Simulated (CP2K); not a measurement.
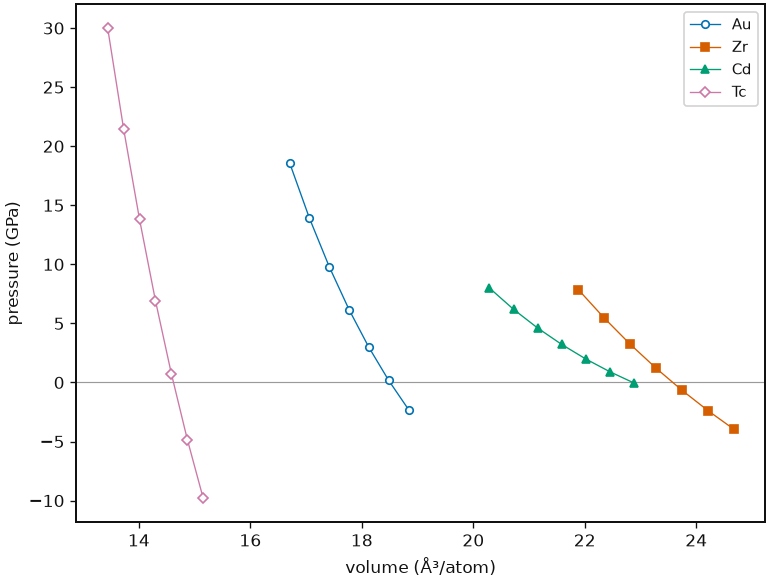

Calculation (CP2K 2026.2): DFT in Gaussian orbitals with a plane-wave density, no spin polarisation; energies at scaled volumes of the given cell, shape and fractions fixed, counted from the fit's minimum, third-order Birch-Murnaghan fit. Level: PBE.

| setting | value |
| --- | --- |
| occupations | Fermi–Dirac |
| smearing width | 0.05 eV |
| potentials | GTH PBE with UZH TZVP basis |

Pressure against volume, with one curve for each element, for Au, Cd, Tc and Zr (all in space group P6_3/mmc (No. 194)).

Settings that differ: Au: density cutoff 6800 eV, k mesh 11×11×6; Zr: density cutoff 6120 eV, k mesh 9×9×5; Cd: density cutoff 6120 eV, k mesh 10×10×5; Tc: density cutoff 6120 eV, k mesh 11×11×6.

The fitted equilibrium volumes, smallest first, are Tc 14.619, Au 18.505, Cd 22.861, Zr 23.574 Å³/atom. The fitted bulk moduli, smallest first, are Cd 47.5, Zr 93.6, Au 135.7, Tc 295.9 GPa. For Au, the pressure falls from 18.58 GPa at volume 16.70 Å³/atom to −2.29 GPa at 18.84 Å³/atom, and changes sign near 18.51 Å³/atom. For Zr, the pressure falls from 7.86 GPa at volume 21.88 Å³/atom to −3.97 GPa at 24.68 Å³/atom, and changes sign near 23.58 Å³/atom. For Cd, the pressure falls from 7.99 GPa at volume 20.29 Å³/atom to −0.04 GPa at 22.88 Å³/atom.

Note: the fit and the printed pressures don't fully agree, or the minimum lies near the end of the range (Cd); spin-orbit coupling left out, heavy elements (Au); shape and atomic fractions are frozen while scaling, which makes layered, chain and framework solids too stiff.

Run times: 4 timed runs behind this (PBE equation of state; inputs of 2 atoms) took 5.9 to 22 min of wall time each, on one thread of Arm Neoverse N1 or Arm Neoverse V1. The hosts were shared, so the times are rough.
